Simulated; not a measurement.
```xyz
4
Lattice="3.8159 0.0000 0.0000 -1.9080 3.3047 0.0000 0.0000 0.0000 6.2904" Properties=species:S:1:pos:R:3 pbc="T T T"
Ga    0.0000    2.2031    0.0003
Ga    1.9080    1.1016    3.1455
P     0.0000    2.2031    2.3523
P     1.9080    1.1016    5.4975
```

Space group P6₃mc; a structure from a database of computed crystals, not necessarily the ambient phase; computed pressure about 7 GPa in this cell.

Method: Kohn-Sham DFT of a periodic cell, RPBE, built-in PAW.

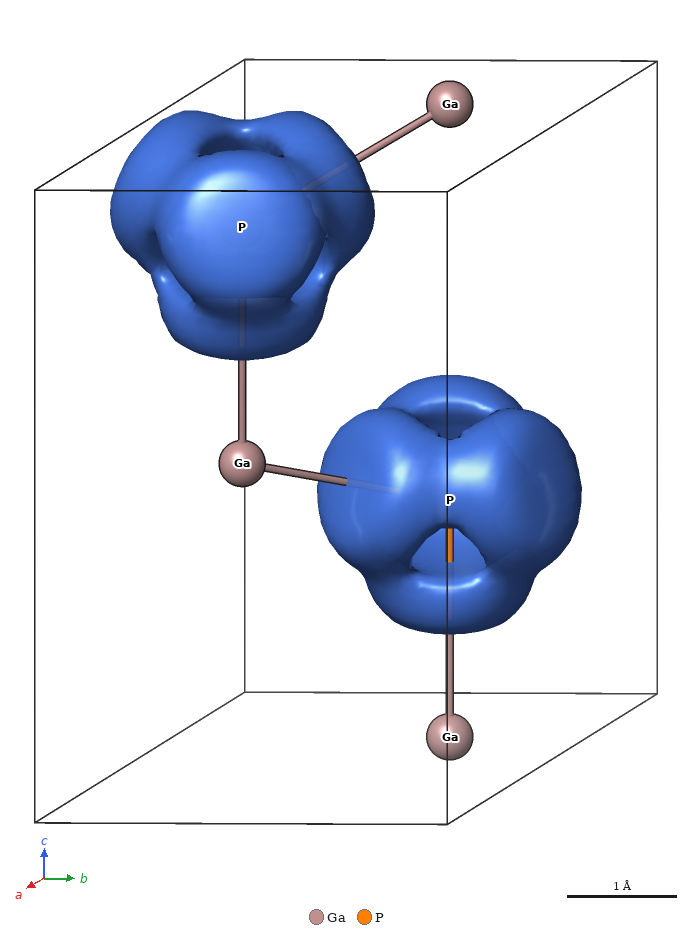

GaP. Isosurface of the electron localisation function at 0.75 (blue), seen at an oblique angle. Only the valence region is drawn (cores and ρ < 0.01 e/Å³ removed). Sticks mark near contacts.

Core electrons are frozen (PAW), and the valence fields are smoothed inside the atomic spheres.

Where are the electrons localised?

The surface consists of two regions on P in which the atom's valence shell and bonds are merged, counted in one cell of 4 atoms. Regions shared between cells count once.

Values along the shortest contacts:
Ga–P (2.34 Å): the ELF peaks at about 0.90 in the valence shell of P, 0.9 Å from its nucleus, and is about 0.75 at the midpoint.

Does the calculation make it a metal, or give it a gap?

It is gapped, with a Kohn–Sham gap of 1.5 eV on the k-point mesh (the band edges may lie off the mesh, which would make the gap smaller).

The RPBE single point behind this (4 atoms in its input) needed 3.5 s of wall time on 2 threads of Arm Neoverse V1, with a peak memory of 0.32 GiB. The command was `dft run input.yaml --threads 2 --pin off --max-ram 5120MiB --backend cpu --events-out ev --progress --plain --runs-dir out`. The host was shared with other jobs. The program was a development build.
